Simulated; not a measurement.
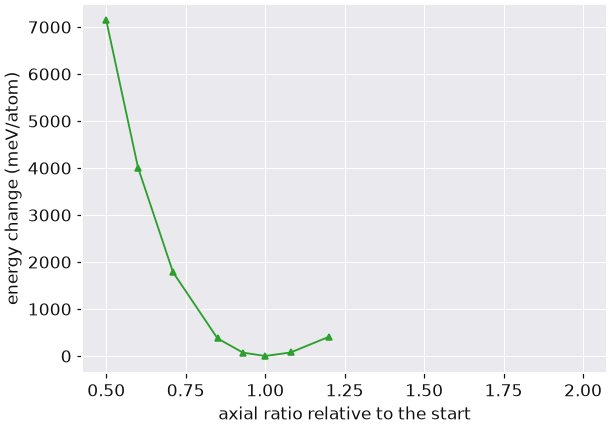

The plot gives the computed energy change against relative axial ratio for C, space group Fd-3m (No. 227).

Structure:
```xyz
2
Lattice="0.0000 1.7834 1.7834 1.7834 0.0000 1.7834 1.7834 1.7834 0.0000" Properties=species:S:1:pos:R:3 pbc="T T T"
C     1.7834    1.7834    1.7834
C     2.6751    2.6751    2.6751
```

How it was computed, with an electronic-structure code: deformation of a crystal at fixed volume, lengths along the axis scaled against those across it, fractional coordinates fixed, by plane-wave density functional theory with PAW datasets, free energies less that of the undisturbed cell; scalar-relativistic. Level: LDA, no spin polarisation.

```json
{"setting": "wave cutoff", "value": "420 eV"}
{"setting": "k mesh", "value": "12×12×12"}
{"setting": "occupations", "value": "Gaussian"}
{"setting": "smearing width", "value": "0.05 eV"}
{"setting": "k shift", "value": "(0, 0, 0) (mesh steps)"}
{"setting": "start", "value": "as given"}
{"setting": "path", "value": "trigonal"}
{"setting": "axis direction", "value": "(0.5774, 0.5774, 0.5774) (Cartesian unit vector)"}
```

The points at relative axial ratio 1.41, 1.70 and 2.00 are left out of the plot. What values does the calculation give there?

```tsv
axial ratio relative to the start	energy change (meV/atom)
1.41	1339
1.70	2689
2.00	3926
```

Note: atoms far too close at some points of the scan; gap closes along the scan on a mesh chosen for the insulator; reference crystal is not relaxed.

Cost: 11 of the runs behind this (LDA single point; inputs of 2 atoms) took 1 to 2.6 s of wall time each (median 1.4 s), on one thread of Intel Xeon at 2.7 GHz. Launch command: `dft run input.yaml --threads 1 --pin off --max-ram 2560MiB --backend cpu --events-out ev --progress --plain --runs-dir out`. The hosts were shared with other jobs. The program was a development build.
